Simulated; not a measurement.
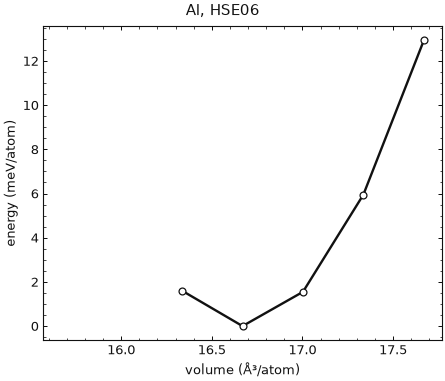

The figure shows the energy against volume for Al, space group P6_3/mmc (No. 194).

Structure:
```xyz
2
Lattice="2.8125 0.0000 0.0000 -1.4062 2.4357 0.0000 0.0000 0.0000 4.8669" Properties=species:S:1:pos:R:3 pbc="T T T"
Al    0.0000    1.6238    1.2167
Al    1.4062    0.8119    3.6501
```

Computed with an electronic-structure code: plane-wave DFT, no spin polarisation; energies at scaled volumes of the given cell, shape and fractions fixed, counted from the fit's minimum, third-order Birch-Murnaghan fit. Level: HSE06.

- k mesh: 6×6×4
- occupations: Fermi–Dirac
- smearing width: 0.05 eV
- potentials: built-in PAW
- wave cutoff: 420 eV
- density cutoff: 1680 eV

The points at volume 15.67 Å³/atom and 16.00 Å³/atom are left out of the plot. What values does the calculation give there?

```tsv
volume (Å³/atom)	energy (meV/atom)
15.67	15.49
16.00	6.60
```

Keep in mind: coarse k mesh; the atomic fractions, and in a volume scan the shape, are frozen while scaling, which makes layered, chain and framework solids too stiff.

Cost: a run of the HSE06 equation of state behind this (2 atoms in its input) took 79 s on 2 threads of AMD EPYC 7R13 (Zen 3). The host was shared, and the program was a development build.
